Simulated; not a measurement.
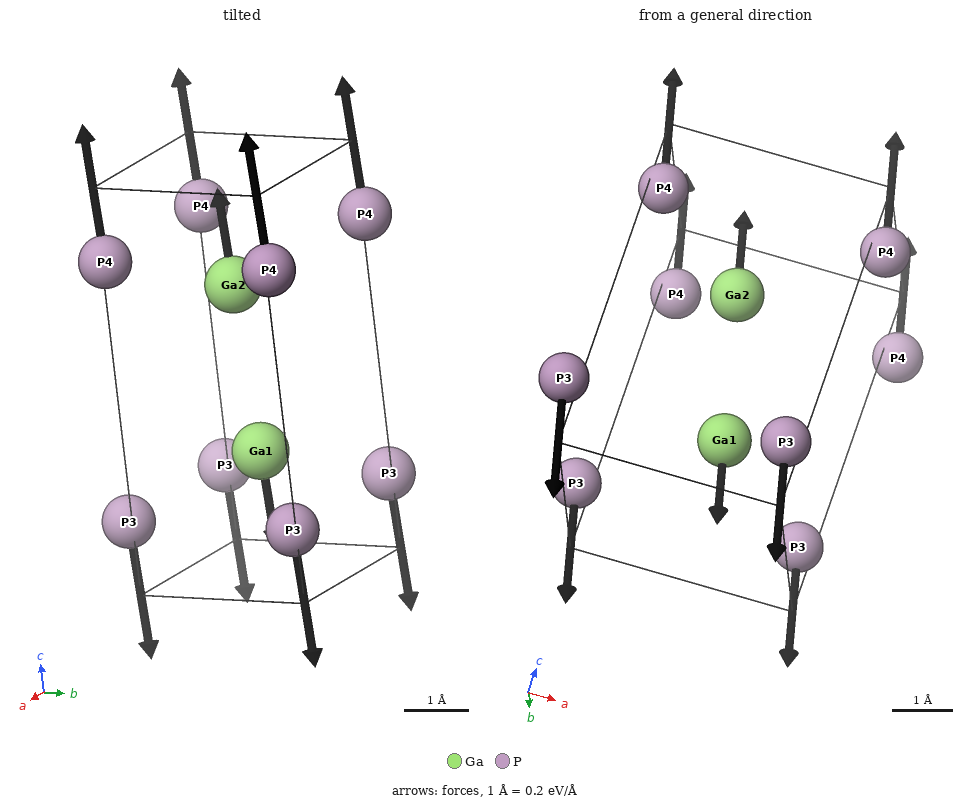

The structure above is drawn in spheres-only style and viewed slightly off an axis and from a general direction. The lines enclose the cell (the run's own, in a reduced setting); boundary atoms appear with their images. The arrows are the computed forces on the atoms.

System: GaP. Setup: DFT PBEsol, scalar-relativistic, plane waves, PAW; wavefunction cutoff 420 eV, k-points about 0.19 Å⁻¹ apart, Gaussian smearing of 0.05 eV, no spin polarisation.

Does the picture show a structure at its energy minimum?

No. The atoms still feel forces of up to about 0.37 eV/Å, far above a usual threshold of 0.01 to 0.03 eV/Å.

Which atom has the biggest force on it?

P3 and P4, about 0.37 eV/Å.

Average the force magnitudes by element.

Mean magnitudes: about Ga 0.23 eV/Å, P 0.37 eV/Å.

Starting structure: a structure listed in the Materials Project. The cell was then strained or its atoms displaced on purpose. It went into a calculation with the program.

Run time: the PBEsol single point behind this (4 atoms in its input) took 12 s on one thread (processor not recorded). The program was a development build.
